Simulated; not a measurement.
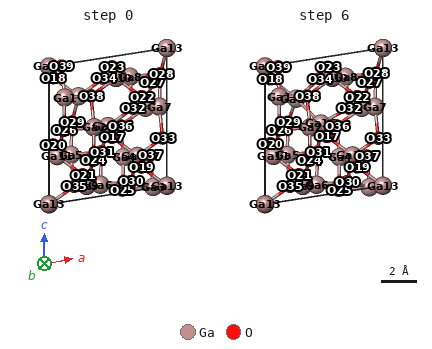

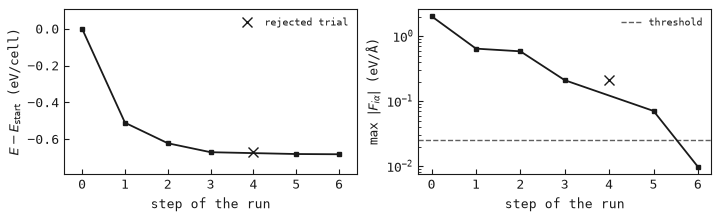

First and last geometry of a relaxation of a defect cell of composition Ga₁₆O₂₃, with the history of the run. A ball-and-stick model of the cell of the calculation (origin shifted), seen along the b axis.

Case: O vacancy (site i), charge +0, atoms relaxed at the host's cell.

The calculation used DFT PBEsol, scalar-relativistic, plane waves, PAW. Set-up: plane-wave cutoff 420 eV; k-point mesh 2 × 2 × 2; occupations gaussian; smearing width 0.01 eV; mesh shifted by (0.5, 0.5, 0.5); no spin polarisation; atoms relaxed in a fixed cell; force threshold 0.025 eV/Å; at most 45 steps.

**Did the run converge, and what did it change?**

It converged. After 5 accepted moves (6 points after the start) the energy has fallen by 0.682 eV per cell of the calculation. The largest force component goes from 2 to 0.0098 eV/Å. The line search rejected the trial step at point 4 of the run, counted from 0. The largest moves, 0.26 Å, are those of Ga atoms. By element the largest moves are Ga 0.26 Å, O 0.13 Å. The lattice vectors keep their values. Near-neighbour distances that change, for instance: Ga–Ga 3.047 → 2.547 Å, Ga–O 2.017 → 1.924 Å, Ga–O 1.842 → 1.911 Å, Ga–O 1.873 → 1.937 Å. Bond angles that change, for instance: O–Ga–O 107.1° → 99.0°, O–Ga–O 105.9° → 98.0°, Ga–O–Ga 111.6° → 119.0°. Cost: 3.5 min on 4 threads of Intel(R) Xeon(R) Processor @ 2.50GHz (Skylake/Cascade Lake) (shared host), peak memory 1.9 GiB.

```
step  E − E(0), meV/atom  largest force component, eV/Å      note
   0                0.00                         2.0167          
   1              -13.09                         0.6410          
   2              -15.96                         0.5831          
   3              -17.21                         0.2095          
   4              -17.11                         0.2111  rejected
   5              -17.46                         0.0705          
   6              -17.49                         0.0098
```

Limits of the set-up: the periodic images lie only 7.5 Å apart, so the values are limited by the cell's size.
